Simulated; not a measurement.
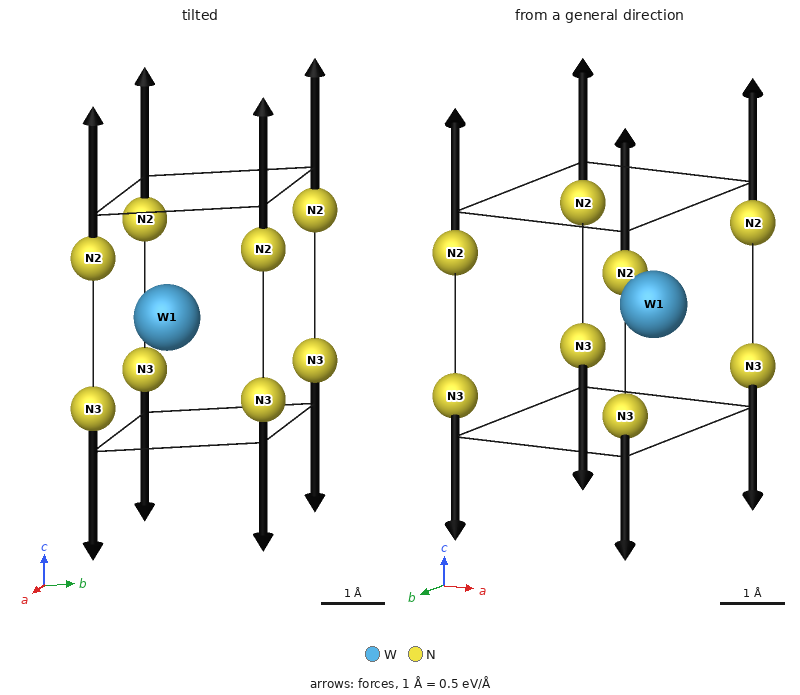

The image is a spheres-only drawing of a crystal, viewed slightly off an axis and from a general direction. The simulation cell is drawn as a box. The arrows are the computed forces on the atoms.

System: WN₂. The calculation used DFT PBEsol, scalar-relativistic, plane waves, PAW, with an energy cutoff of 420 eV, k-point mesh 12×12×8, Gaussian smearing of 0.05 eV, no spin polarisation.

Question: Is this an equilibrium geometry?

Answer: No. The atoms still feel forces of up to about 1.1 eV/Å, far above a usual threshold of 0.01 to 0.03 eV/Å.

Question: Name the atom under the greatest force.

Answer: N2 and N3, about 1.1 eV/Å.

The model was built from a structure listed in the Materials Project. The cell was then strained or its atoms displaced on purpose. The program was used for an electronic-structure calculation on it.

Run time: the PBEsol single point behind this (3 atoms in its input) took 3.6 s of wall time on one thread of Intel Xeon Platinum 8259CL (Skylake/Cascade Lake), with a peak memory of 0.39 GiB. The host was shared, so the time is rough. The program was a development build.
